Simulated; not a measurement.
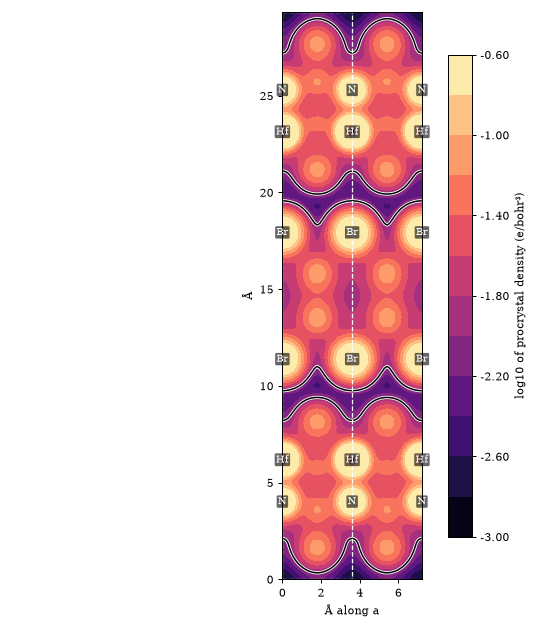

Procrystal electron density of HfBrN in space group R-3m, computed on the section y = 0.000 (parallel to a and c; the dashed line is one cell). It is the sum of the densities of spherically averaged neutral Hartree-Fock atoms, not a self-consistent density. The black line is the 0.01 e/bohr³ contour that bounds the voids. From Rb on the atoms have core potentials, so only their outer electrons count. The usual level for crystal voids is 0.002 e/bohr³; this crystal has almost no region below it, so a higher level is used, which marks the interstitial space of lowest density.

The cell is taken from the geometry relaxed with DFT PBE+D3(BJ), scalar-relativistic, plane waves, PAW.

Space group R-3m:H (No. 166). a = 3.607 Å, b = 3.607 Å, c = 29.323 Å, α = 90.00°, β = 90.00°, γ = 120.00°
| atom | site | symmetry | x | y | z |
| --- | --- | --- | --- | --- | --- |
| Hf | 6c | 3m | 0.0000 | 0.0000 | 0.2108 |
| Br | 6c | 3m | 0.3333 | 0.6667 | 0.0550 |
| N | 6c | 3m | 0.0000 | 0.0000 | 0.1371 |

**What share of the cell is void by this measure?**

The voids take about 15 % of the cell (50 Å³ of 330.4 Å³) and are bounded by about 110 Å² of surface per cell.

**What shape does the empty space take in three dimensions?**

Where they connect, they form a two-dimensional network in layers parallel to (001).

**How low does the density fall, and where?**

To about 0.0016 e/bohr³ near 0.00, 0.00, 0.00 (fractional), 2.6 Å from the nearest nucleus.

**At what density do the voids first join through the crystal?**

At about 0.0042 e/bohr³, as a two-dimensional network in layers parallel to (001).
